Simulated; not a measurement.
# InSb: other elements on the same sites, part 2 of 3

What happens to the structure of InSb under In → Cd, Sb → Te; In → Al, Sb → As? Each swap replaces an element on all its sites; cell and atoms are relaxed again.

DFT PBEsol, scalar-relativistic, plane waves, PAW. The steps go on from the part before.

## Step 6: Full relaxation (CdTe)

Input file input.yaml:

```yaml
crystal:
  lattice:
    - [0.0, 3.2673464, 3.2673464]
    - [3.2673464, 0.0, 3.2673464]
    - [3.2673464, 3.2673464, 0.0]
  atoms:
    - { symbol: Cd, position: [0.0, 0.0, 0.0] }
    - { symbol: Te, position: [0.25, 0.25, 0.25] }
basis:
  ecutwfc: 420
kpoints:
  mp_grid: { grid: [10, 10, 10] }
hamiltonian:
  xc: pbesol
scf:
  occupations: { method: gaussian, width: 0.02 }
output:
  forces: true
  stress: true
  eigenvalues: true
  write_density: true
  write_potential: true
  elf: true
  volumetric_format: npy
relax:
  adjacent_minimum: "off"
  f_tol: 0.01
  max_steps: 60
  cell: { stress_tol: 0.1 }
```

Started as:

```bash
dft run input.yaml --threads 1 --pin off --max-ram 2560MiB --backend cpu --events-out ev --progress --plain --runs-dir out
```

The program printed:

```text
Warning: RAYON_NUM_THREADS=1 ignored (pool sized by the plan → 1); use --threads N
Engine: dft, x86_64-unknown-linux-gnu
Pseudopotentials: kind: paw
Pseudopotential: Cd, paw, valence charge 20, recommended cutoff 420 eV (normal), Cd.paw
Pseudopotential: Te, paw, valence charge 16, recommended cutoff 420 eV (normal), Te.paw
Functional definition: PBEsol
  exchange = pbesol_x
  correlation = pbesol_c
Crystal: 2 atoms, lattice volume = 69.761 Å³
Basis set: ecut = 420 eV, 1363 PW (Γ), exchange–correlation on 64×64×64 points (8 copies of the dense FFT grid, shifted against one another)
Bands: 22, of which v1, the nominal top of the filled ones, is band 18 counted from 1 (17 counted from 0)
Symmetry: 24 space group operations
Space group: F-43m (ITA 216), of the structure as read, at distance tolerance 4.1e-5 Å
k-points: 47 of 1000 (time reversal used)
Non-local potential: Cd, projectors of the file, l = 0: 3, l = 1: 2, l = 2: 2, l = 3: 1
Non-local potential: Te, projectors of the file, l = 0: 2, l = 1: 2, l = 2: 2, l = 3: 2
PAW form: soft (Blöchl's): semilocal exchange-correlation on the pseudo side does not see the compensation charge
PAW frozen core: Cd, regenerated for the run's functional, and the local potential with it (the file was generated under x = pbe(κ = 0.804, μ = 0.2195149727645171), c = pbe(β = 0.06672455060314922))
PAW frozen core: Te, regenerated for the run's functional, and the local potential with it (the file was generated under x = pbe(κ = 0.804, μ = 0.2195149727645171), c = pbe(β = 0.06672455060314922))
PAW one-centre angular grid: Cd, 590 points (default); XC on 64 Gauss nodes
PAW one-centre angular grid: Te, 590 points (default); XC on 64 Gauss nodes
Initial density: superposition of atomic densities (neutral atoms: chi_scale 0, normalization atom), corrected by the library's trained network
Initial wavefunctions: pseudopotential atomic-orbital guess
Functional: x = pbesol(κ = 0.804, μ = 0.12345679012345678), c = pbesol(β = 0.046)
SCF iter   1: F=—  HF=-15086.344355 eV  |F-HF|=—  |Δ(HF+E_count)|=         —  Δρ=3.88e-3  dr2=1.41e-2  ethr=1.77e-3  ⟨swp⟩=6.3  Hψ=4935  notcnv=0
preconditioner: auto → none  [insulator: Δε(μ)=0.556 eV  Ē_g=11.189 eV  σ=0.020 eV  W_gap=1.00  n_scr=14 (ndim 8)  ℏωp=18.9 eV  f_vac=0.197  D(μ)=0.00/eV (n_scr^D=0)  ε∞_Penn≈3.8]
SCF iter   2: F=—  HF=-15086.339941 eV  |F-HF|=—  |Δ(HF+E_count)|=   4.41e-3  Δρ=8.91e-4  dr2=3.02e-4  ethr=3.92e-5  ⟨swp⟩=3.0  Hψ=2207  notcnv=0
SCF iter   3: F=—  HF=-15086.340165 eV  |F-HF|=—  |Δ(HF+E_count)|=   2.24e-4  Δρ=4.22e-4  dr2=7.66e-5  ethr=8.39e-7  ⟨swp⟩=2.1  Hψ=1310  notcnv=0
SCF iter   4: F=—  HF=-15086.340231 eV  |F-HF|=—  |Δ(HF+E_count)|=   6.67e-5  Δρ=1.18e-4  dr2=1.16e-5  ethr=2.13e-7  ⟨swp⟩=2.4  Hψ=1635  notcnv=0
SCF iter   5: F=—  HF=-15086.340227 eV  |F-HF|=—  |Δ(HF+E_count)|=   4.05e-6  Δρ=2.80e-5  dr2=2.76e-7  ethr=3.22e-8  ⟨swp⟩=2.4  Hψ=1581  notcnv=0
SCF iter   6: F=—  HF=-15086.340228 eV  |F-HF|=—  |Δ(HF+E_count)|=   4.26e-7  Δρ=2.33e-5  dr2=2.25e-7  ethr=2.78e-10  ⟨swp⟩=10.9  Hψ=7824  notcnv=0
SCF iter   7: F=-15086.340227 eV  HF=-15086.340227 eV  |F-HF|=4.33e-8  |Δ(HF+E_count)|=   1.76e-7  Δρ=8.50e-6  dr2=2.90e-8  ethr=2.78e-10  ⟨swp⟩=6.9  Hψ=6722  notcnv=0
SCF 1 converged in 7 iterations: F = -15086.340227 eV  dr2 = 2.90e-8
relax step   1: F+E_penalty+E_count = -15086.34022745 eV  Δ(F+E_penalty+E_count) = +0.000e0 eV  max|allowed force component| = 8.905e-17 eV/Å  Δτ_max = 0.0000 Å  P = -0.825 GPa  Ω = 69.761 Å³  (7 SCF iters, dr2 threshold 1.00e-7 eV, accepted)
Crystal: 2 atoms, lattice volume = 67.722 Å³
Initial density: handed on by an earlier stage of this run
Initial wavefunctions: those handed on with the density
iter 1 solved again at ethr=5.19e-7 eV; its pass at ethr=3.10e-3 eV (dr2=1.87e-4 eV) is discarded
SCF iter   1: F=—  HF=-15086.343747 eV  |F-HF|=—  |Δ(HF+E_count)|=         —  Δρ=6.20e-4  dr2=2.31e-4  ethr=5.19e-7  ⟨swp⟩=2.6  Hψ=6769  notcnv=0
preconditioner: auto → none  [insulator: Δε(μ)=0.671 eV  Ē_g=11.339 eV  σ=0.020 eV  W_gap=1.00  n_scr=14 (ndim 8)  ℏωp=19.1 eV  f_vac=0.179  D(μ)=0.00/eV (n_scr^D=0)  ε∞_Penn≈3.9]
SCF iter   2: F=—  HF=-15086.343720 eV  |F-HF|=—  |Δ(HF+E_count)|=   2.72e-5  Δρ=2.21e-4  dr2=3.73e-5  ethr=5.19e-7  ⟨swp⟩=2.2  Hψ=1402  notcnv=0
SCF iter   3: F=—  HF=-15086.343724 eV  |F-HF|=—  |Δ(HF+E_count)|=   4.25e-6  Δρ=1.04e-4  dr2=5.70e-6  ethr=1.04e-7  ⟨swp⟩=2.0  Hψ=1457  notcnv=0
SCF iter   4: F=—  HF=-15086.343723 eV  |F-HF|=—  |Δ(HF+E_count)|=   9.78e-7  Δρ=2.21e-5  dr2=2.82e-7  ethr=1.58e-8  ⟨swp⟩=2.0  Hψ=1835  notcnv=0
SCF iter   5: F=-15086.343723 eV  HF=-15086.343723 eV  |F-HF|=2.10e-8  |Δ(HF+E_count)|=   2.08e-9  Δρ=6.58e-6  dr2=2.26e-8  ethr=5.56e-10  ⟨swp⟩=10.0  Hψ=7262  notcnv=0
SCF 2 converged in 5 iterations: F = -15086.343723 eV  dr2 = 2.26e-8
relax step   2: F+E_penalty+E_count = -15086.34372314 eV  Δ(F+E_penalty+E_count) = -3.496e-3 eV  max|allowed force component| = 4.742e-17 eV/Å  Δτ_max = 0.0000 Å  P = +0.366 GPa  Ω = 67.722 Å³  energy of the carried Pulay correction = +3.585e-4 eV  (5 SCF iters, dr2 threshold 2.00e-7 eV, accepted)
Crystal: 2 atoms, lattice volume = 68.337 Å³
iter 1 solved again at ethr=2.13e-7 eV; its pass at ethr=3.10e-3 eV (dr2=7.67e-5 eV) is discarded
SCF iter   1: F=—  HF=-15086.344285 eV  |F-HF|=—  |Δ(HF+E_count)|=         —  Δρ=1.95e-4  dr2=2.30e-5  ethr=2.13e-7  ⟨swp⟩=3.0  Hψ=6105  notcnv=0
preconditioner: auto → none  [insulator: Δε(μ)=0.649 eV  Ē_g=11.304 eV  σ=0.020 eV  W_gap=1.00  n_scr=14 (ndim 8)  ℏωp=19.1 eV  f_vac=0.182  D(μ)=0.00/eV (n_scr^D=0)  ε∞_Penn≈3.8]
SCF iter   2: F=—  HF=-15086.344281 eV  |F-HF|=—  |Δ(HF+E_count)|=   3.64e-6  Δρ=6.64e-5  dr2=3.53e-6  ethr=6.38e-8  ⟨swp⟩=2.1  Hψ=1401  notcnv=0
SCF iter   3: F=—  HF=-15086.344282 eV  |F-HF|=—  |Δ(HF+E_count)|=   3.20e-7  Δρ=3.54e-5  dr2=6.64e-7  ethr=9.82e-9  ⟨swp⟩=2.0  Hψ=1457  notcnv=0
SCF iter   4: F=-15086.344282 eV  HF=-15086.344282 eV  |F-HF|=1.09e-8  |Δ(HF+E_count)|=   1.18e-7  Δρ=6.42e-6  dr2=2.58e-8  ethr=5.56e-10  ⟨swp⟩=10.0  Hψ=7512  notcnv=0
SCF 3 converged in 4 iterations: F = -15086.344282 eV  dr2 = 2.58e-8
relax step   3: F+E_penalty+E_count = -15086.34428167 eV  Δ(F+E_penalty+E_count) = -5.585e-4 eV  max|allowed force component| = 4.134e-17 eV/Å  Δτ_max = 0.0000 Å  P = -0.015 GPa  Ω = 68.337 Å³  energy of the carried Pulay correction = +2.494e-4 eV  (4 SCF iters, dr2 threshold 2.00e-7 eV, accepted)
Initial wavefunctions: pseudopotential atomic-orbital guess (no wavefunctions were taken with the density)
iter 1 solved again at ethr=1.00e-7 eV; its pass at ethr=3.10e-3 eV (dr2=3.60e-5 eV) is discarded
SCF iter   1: F=—  HF=-15086.344028 eV  |F-HF|=—  |Δ(HF+E_count)|=         —  Δρ=3.16e-5  dr2=1.22e-7  ethr=1.00e-7  ⟨swp⟩=3.9  Hψ=7718  notcnv=0
preconditioner: auto → none  [insulator: Δε(μ)=0.648 eV  Ē_g=11.304 eV  σ=0.020 eV  W_gap=1.00  n_scr=14 (ndim 8)  ℏωp=19.1 eV  f_vac=0.182  D(μ)=0.00/eV (n_scr^D=0)  ε∞_Penn≈3.8]
SCF iter   2: F=—  HF=-15086.344025 eV  |F-HF|=—  |Δ(HF+E_count)|=   3.56e-6  Δρ=1.46e-5  dr2=2.79e-8  ethr=3.39e-10  ⟨swp⟩=2.4  Hψ=1904  notcnv=0
SCF iter   3: F=—  HF=-15086.344025 eV  |F-HF|=—  |Δ(HF+E_count)|=   2.68e-8  Δρ=3.48e-6  dr2=2.46e-9  ethr=7.74e-11  ⟨swp⟩=2.0  Hψ=1457  notcnv=0
SCF iter   4: F=—  HF=-15086.344025 eV  |F-HF|=—  |Δ(HF+E_count)|=   1.07e-9  Δρ=6.83e-7  dr2=1.33e-10  ethr=6.84e-12  ⟨swp⟩=2.1  Hψ=1854  notcnv=0
SCF iter   5: F=-15086.344025 eV  HF=-15086.344025 eV  |F-HF|=2.73e-11  |Δ(HF+E_count)|=  1.06e-10  Δρ=2.53e-7  dr2=4.18e-11  ethr=1.00e-12  ⟨swp⟩=7.6  Hψ=5208  notcnv=0
SCF 4 converged in 5 iterations: F = -15086.344025 eV  dr2 = 4.18e-11
relax step   4: F+E_penalty+E_count = -15086.34402479 eV  Δ(F+E_penalty+E_count) = +2.569e-4 eV  max|allowed force component| = 2.862e-17 eV/Å  Δτ_max = 0.0000 Å  P = -0.014 GPa  Ω = 68.337 Å³  stress off target by 1.35e-2 GPa  SCF on the basis re-selected at this cell (its energy is not comparable with the rows above)  (5 SCF iters)
basis re-selected at this cell: Δ(F+E_penalty+E_count) = +2.569e-4 eV, ΔP = +0.001 GPa vs the last step (what re-selecting the basis moved, of the pressure what is left beyond the Pulay correction that the steps carried, after the strain that the cell walked since its last selection, with what the two solves' SCF thresholds leave and, on support functions, any second-order correction that the steps lacked; it is no measure of the basis error at this ecutwfc). This SCF's stress stands 1.35e-2 GPa from its target on what of the cell is left free (relax.cell.stress_tol is 1.00e-1 GPa) and its largest allowed force component is 2.86e-17 eV/Å (relax.f_tol is 1.00e-2 eV/Å): within both
SCF converged after 5 iterations
Free energy (F): -15086.344025 eV
Harris-Foulkes:  -15086.344025 eV  (|F-HF|=2.73e-11)
Internal energy: -15086.344025 eV  (E = F + TS)
E sigma→0 (E₀):  -15086.344025 eV
Fermi energy:    7.586091 eV
--- Per-component energies (eV) ---
  E_band       = -795.292448
  E_kinetic    = 685.720611
  E_local      = -5431.644750  (includes V_loc(G=0)·N_el)
  E_nonlocal   = -271.211650
  E_hartree    = 2733.624286
  E_xc         = -298.584154
  E_vxc        = -324.914878  (∫ρ·V_xc dr)
  E_paw        = -8598.907505  (= ΣΔE_a)
  E_vpaw       = -920.489858  (= ΣTr[D̂ρ^β])
  E_aug_tail   = -0.000162  (compensation charges beyond the density's cutoff)
  E_ewald      = -3906.057475
  E_core_change = 0.716775  (= ΣΔE_core)
  E_smearing   = -0.000000  (= −TS)
  E_closure    = -0.000000  (closes the sum)
  Σ components = -15086.344025   (vs F -15086.344025, Δ=0.00e0)
--- Forces (eV/Å), atoms counted from 1 ---
  atom   1  Cd     0.00000000    -0.00000000    -0.00000000
  atom   2  Te     0.00000000     0.00000000     0.00000000
  max |Σ_I F_I| component: 3.53e-17 eV/Å
--- Stress (GPa, compression-positive) ---
       -0.013505      -0.000000      -0.000000
       -0.000000      -0.013505       0.000000
       -0.000000       0.000000      -0.013505
  P = ⅓ Tr σ = -0.0135 GPa (-0.135 kbar)
--- Band table (eV; the first three rows and the last of 47) ---
  k-point 0: bands = ["-94.7114", "-55.8041", "-55.8041", "-55.8041", "-28.7135", "-28.7135", "-28.7135", "-28.7053", "-28.7053", "-3.9298", "-0.9703", "-0.9703", "-0.9703", "-0.7080", "-0.7080", "7.2617", "7.2617", "7.2617", "7.9098", "11.8325", "11.8325", "11.8325"]
  k-point 1: bands = ["-94.7114", "-55.8041", "-55.8041", "-55.8041", "-28.7135", "-28.7135", "-28.7135", "-28.7052", "-28.7052", "-3.8915", "-0.9629", "-0.9629", "-0.9422", "-0.7087", "-0.7087", "6.3166", "7.1706", "7.1706", "8.6445", "11.7681", "11.9747", "11.9747"]
  k-point 2: bands = ["-94.7114", "-55.8041", "-55.8041", "-55.8041", "-28.7135", "-28.7134", "-28.7134", "-28.7052", "-28.7052", "-3.7905", "-0.9447", "-0.9447", "-0.8502", "-0.7092", "-0.7092", "5.0948", "6.9543", "6.9543", "9.1261", "12.1023", "12.2678", "12.2678"]
  k-point 46: bands = ["-94.7114", "-55.8042", "-55.8041", "-55.8041", "-28.7136", "-28.7133", "-28.7129", "-28.7052", "-28.7049", "-3.4057", "-0.8427", "-0.8410", "-0.7458", "-0.7022", "-0.1589", "3.0522", "4.9746", "5.0850", "11.2312", "11.3939", "13.2908", "13.7686"]
--- Relaxed structure (3 steps of the walk, 3 accepted, 1 SCFs on fresh bases) ---
  F+E_penalty+E_count = -15086.34402479 eV   max|allowed force component| = 2.862e-17 eV/Å   (the final SCF, on the basis selected at the relaxed cell)
  cell:  # Å, volume = 68.3367 Å³
    - [1.2419969330183e-33, 3.2449493562007885, 3.2449493562007885]
    - [3.2449493562007885, 6.776844803751136e-33, 3.2449493562007885]
    - [3.2449493562007885, 3.2449493562007885, 7.20358221150614e-33]
  atoms:
    - { symbol: Cd, position: [-8.264548491684068e-34, 7.45405785208355e-34, 9.83640912606083e-34] }
    - { symbol: Te, position: [0.25000000000000006, 0.25000000000000006, 0.25000000000000006] }
```

Wall time 40 s (1 thread of Intel Xeon Platinum 8488C (Sapphire Rapids), shared host); peak memory 0.47 GiB.

Step by step:

| step | energy from step 1 (eV/cell) | largest force component (eV/Å) | pressure (GPa) | volume (Å³) |
| --- | --- | --- | --- | --- |
| 1 | 0.0000 | 0.0000 | -0.82 | 69.76 |
| 2 | -0.0035 | 0.0000 | 0.37 | 67.72 |
| 3 | -0.0041 | 0.0000 | -0.01 | 68.34 |
| 4 | -0.0038 | 0.0000 | -0.01 | 68.34 |

Step 1 is the start. Step 4 repeats the geometry before it on a plane-wave basis chosen anew for that cell, so its energy need not be comparable with the rows above.

Lengths and angles in the start's conventional setting:

|  | before | after | change |
| --- | --- | --- | --- |
| a (Å) | 6.535 | 6.490 | -0.7 % |
| b (Å) | 6.535 | 6.490 | -0.7 % |
| c (Å) | 6.535 | 6.490 | -0.7 % |
| volume (Å³/atom) | 34.88 | 34.17 | -2.0 % |
| shortest distance (Å) | 2.830 | 2.810 | -0.7 % |
| space group (0.01 Å) | F-43m | F-43m | same |

The run keeps the 24 symmetry operations of the start, so it could not have lowered the symmetry.

Axes a, b and c in the maps are those of this run's conventional cell (a, b, c = 6.490, 6.490, 6.490 Å).

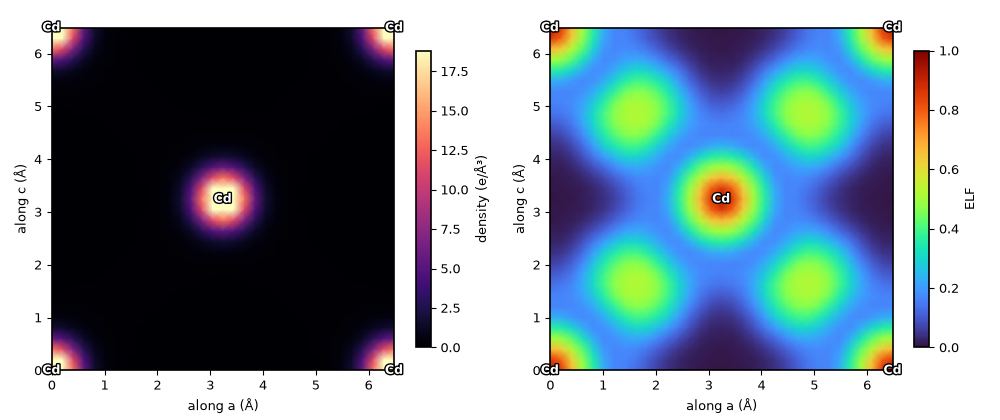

Density (left) and ELF (right) in a lattice plane of the grid's cell (edges 6.49 and 6.49 Å, at 0.000 of the third edge), which holds Cd. Only atoms in the plane are labelled; the density scale stops at 18.81 e/Å³. Both are smooth fields of the valence electrons: close to the nuclei they are not physical.

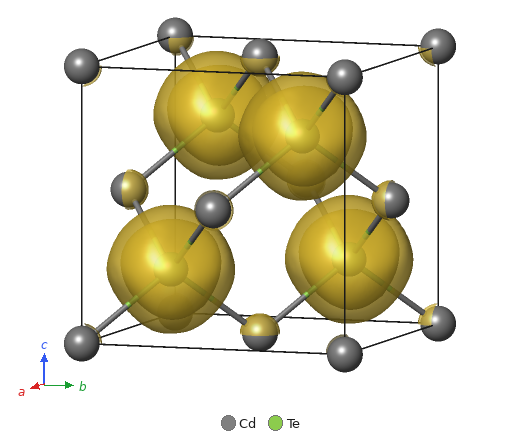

Surface of ELF = 0.61, drawn in one cell.

The highest ELF values outside the cores: 0.67 beside Te, off the lines to its neighbours, 1.3 Å from Te.

## Step 7: Seeking the band edges (CdTe)

Input file input.yaml:

```yaml
crystal:
  lattice:
    - [0.0, 3.2449493562, 3.2449493562]
    - [3.2449493562, 0.0, 3.2449493562]
    - [3.2449493562, 3.2449493562, 0.0]
  atoms:
    - { symbol: Cd, position: [0.0, 0.0, 0.0] }
    - { symbol: Te, position: [0.25, 0.25, 0.25] }
basis:
  ecutwfc: 420
kpoints:
  mp_grid: { grid: [10, 10, 10] }
  band_path: { path: [VBM, CBM], npoints: 2 }
hamiltonian:
  xc: pbesol
scf:
  occupations: { method: gaussian, width: 0.02 }
output:
  forces: true
  stress: true
  eigenvalues: true
checkpoint:
  read: start.run
  write: ck
  compress: false
  write_wavefunctions: false
  write_every: 100000
```

Started as:

```bash
dft run input.yaml --threads 1 --pin off --max-ram 2560MiB --backend cpu --events-out ev --progress --plain --runs-dir out
```

The program printed, cut to the lines that bear on the results:

```text
[...]
SCF converged after 2 iterations
Free energy (F): -15086.344025 eV
[...]
E sigma→0 (E₀):  -15086.344025 eV
Fermi energy:    7.586092 eV
[...]
--- Forces (eV/Å), atoms counted from 1 ---
  atom   1  Cd     0.00000000     0.00000000     0.00000000
  atom   2  Te    -0.00000000    -0.00000000     0.00000000
[...]
--- Stress (GPa, compression-positive) ---
       -0.013516       0.000000      -0.000000
       -0.000000      -0.013516       0.000000
       -0.000000       0.000000      -0.013516
  P = ⅓ Tr σ = -0.0135 GPa (-0.135 kbar)
--- Band table (eV; the first three rows and the last of 47) ---
  k-point 0: bands = ["-94.7113", "-55.8041", "-55.8041", "-55.8041", "-28.7135", "-28.7135", "-28.7135", "-28.7053", "-28.7053", "-3.9298", "-0.9702", "-0.9702", "-0.9702", "-0.7080", "-0.7080", "7.2617", "7.2617", "7.2617", "7.9098", "11.8325", "11.8325", "11.8325"]
[...]
```

It took 8.6 s on 1 thread of Intel Xeon Platinum 8488C (Sapphire Rapids), shared host; peak memory 0.44 GiB.

start.run is the saved state of the run that this one goes on from.

Valence top (0.000, 0.000, 0.000), conduction bottom (0.000, 0.000, 0.000) in fractional k; the gap is 0.648 eV.

## Step 8: The substitution In → Al, Sb → As

AlAs starts from the relaxed positions of InSb, with all lengths scaled by 0.900, a guess from tabulated radii.

## Step 9: A first look at the start (AlAs)

Input file input.yaml:

```yaml
crystal:
  lattice:
    - [0.0, 2.9322642913, 2.9322642913]
    - [2.9322642913, 0.0, 2.9322642913]
    - [2.9322642913, 2.9322642913, 0.0]
  atoms:
    - { symbol: Al, position: [0.0, 0.0, 0.0] }
    - { symbol: As, position: [0.25, 0.25, 0.25] }
basis:
  ecutwfc: 420
kpoints:
  mp_grid: { grid: [6, 6, 6] }
hamiltonian:
  xc: pbesol
scf:
  occupations: { method: gaussian, width: 0.1 }
output:
  forces: true
  stress: true
  eigenvalues: true
```

Started as:

```bash
dft run input.yaml --threads 1 --pin off --max-ram 2560MiB --backend cpu --events-out ev --progress --plain --runs-dir out
```

The program printed, cut to the lines that bear on the results:

```text
Warning: RAYON_NUM_THREADS=1 ignored (pool sized by the plan → 1); use --threads N
[...]
[... 1 set-up line as earlier in the session ...]
Pseudopotential: Al, paw, valence charge 3, recommended cutoff 420 eV (normal), Al.paw
Pseudopotential: As, paw, valence charge 15, recommended cutoff 420 eV (normal), As.paw
[... 1 set-up line as earlier in the session ...]
[...]
Crystal: 2 atoms, lattice volume = 50.424 Å³
[...]
  atom   1  Al     0.00000000    -0.00000000     0.00000000
  atom   2  As    -0.00000000     0.00000000    -0.00000000
[...]
--- Stress (GPa, compression-positive) ---
       -5.768241      -0.000000       0.000000
       -0.000000      -5.768241       0.000000
        0.000000       0.000000      -5.768241
  P = ⅓ Tr σ = -5.7682 GPa (-57.682 kbar)
--- Band table (eV; the first three rows and the last of 16) ---
  k-point 0: bands = ["-29.2377", "-29.2377", "-29.2377", "-29.2302", "-29.2302", "-6.1530", "5.1767", "5.1767", "5.1767", "6.3418", "9.2653", "9.2653", "9.2653"]
[...]
```

Wall time 1.2 s (1 thread of Intel Xeon Platinum 8488C (Sapphire Rapids), shared host); peak memory 0.35 GiB.

From the probe: pressure -5.8 GPa, largest force 0.00 eV/Å, gap on this mesh 1.17 eV. By this gap the next run takes a mesh of 8×8×8 and a smearing of 0.02 eV.

(Continued in part 3 of 3.)
